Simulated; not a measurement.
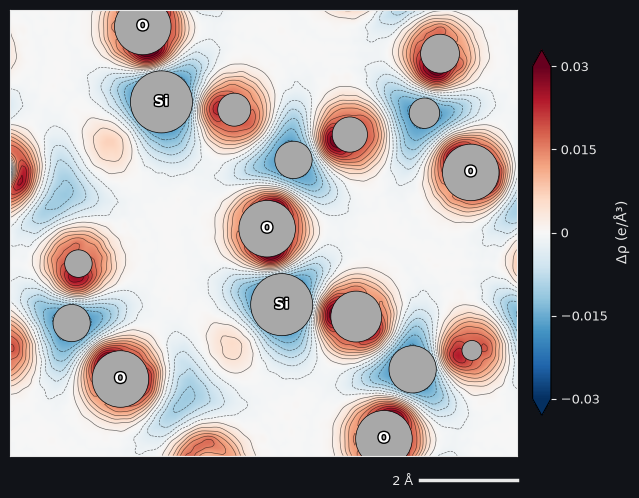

SiO$_{2}$. Difference of the valence pseudo-densities of two functionals at the same geometry, on the (111) plane of the calculation cell: one of PBE and r2SCAN less the other.

Both computed with an electronic-structure code (plane waves, PAW), on the same k-point mesh. Grey discs cover the atomic cores.

> Which was subtracted from which, and what does the map show?

It is r2SCAN less PBE. Against PBE, r2SCAN gives more density around O (+0.012 e/Å³ on average at 0.7 Å from the nucleus) and a change of +0.011 e/Å³ at the midpoint of Si–O.

Of two timed runs behind this (inputs of 24 atoms), the shorter needed 41 s of wall time and the longer 83 s, on 4 threads of Arm Neoverse V1. The hosts were shared, and the program was a development build.
